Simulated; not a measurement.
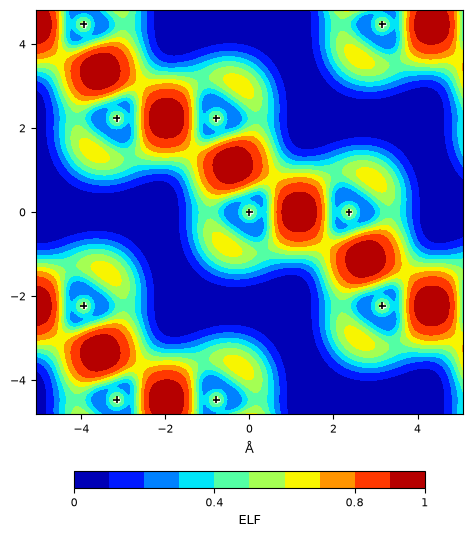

The ELF on a plane through atoms (crosses mark nuclei in the plane).

Method: DFT PBE, scalar-relativistic, plane waves, PAW.

Candidates:
A. C, a = 2.47 Å, b = 2.47 Å, c = 28.99 Å, α = 90.00°, β = 90.00°, γ = 120.00°. Space group P6₃/mmc; a cell that goes back to a database of computed crystals (as listed there, or changed since), not necessarily the ambient phase.
B. Si, a = 9.47 Å, b = 9.47 Å, c = 9.47 Å, α = 109.47°, β = 109.47°, γ = 109.47°. Space group Fd-3m; a cell that goes back to a database of computed crystals (as listed there, or changed since), not necessarily the ambient phase.
C. AlP, a = 3.89 Å, b = 3.89 Å, c = 6.38 Å, α = 90.00°, β = 90.00°, γ = 120.00°. Space group P6₃mc; a cell that goes back to a database of computed crystals (as listed there, or changed since), not necessarily the ambient phase.

> Which system is this?

Candidate B: Si on the (010) plane of the calculation cell, which holds Si. Si–Si (2.37 Å): the ELF peaks at about 0.95 between the atoms, as expected for a shared electron pair.

Wall-clock times: PBE single point (32 atoms), 6.4 s on 4 threads; PBE cell relaxation (2 runs, 4 to 12 atoms), 10 s to 8.3 min each on 2 to 4 threads. They ran on various Arm Neoverse and Intel Xeon processors. Each time covers all that its run computed. The hosts were shared with other jobs. The program was a development build.
